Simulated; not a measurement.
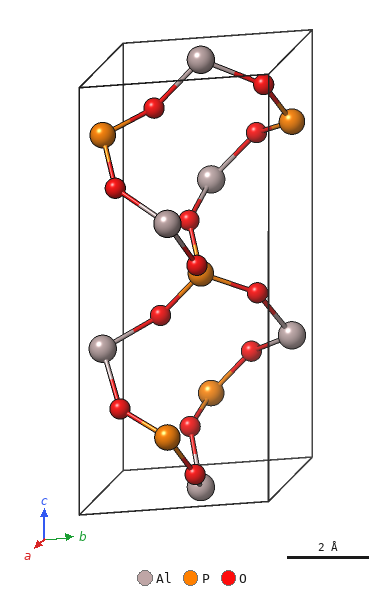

Shown here is a ball-and-stick view of the crystal, taken slightly off an axis. One conventional unit cell is framed, with atoms on its boundary repeated.

The composition is AlPO4.

What are the neighbours of O?

Answer. One Al and one P in a bent arrangement (about 1.7 Å to Al, 1.5 Å to P).

In how many dimensions do the bonds extend?

Answer. The bonds build a three-dimensional framework.

Starting structure: a structure listed in the Materials Project. Earlier steps of the study may have refined or changed the cell and positions. An electronic-structure calculation with the program was run on it.

At this level of theory the cell isn't at rest (compressed, at 5 GPa), so its distances can differ from those at equilibrium, the more so the softer the solid.

Time and hardware: the PBE band structure behind this (18 atoms in its input) took 5.8 s (wall time) on one NVIDIA H100 GPU, with 2 threads of AMD EPYC 7R13 (Zen 3). The host was shared, so the time is rough. The program was a development build.
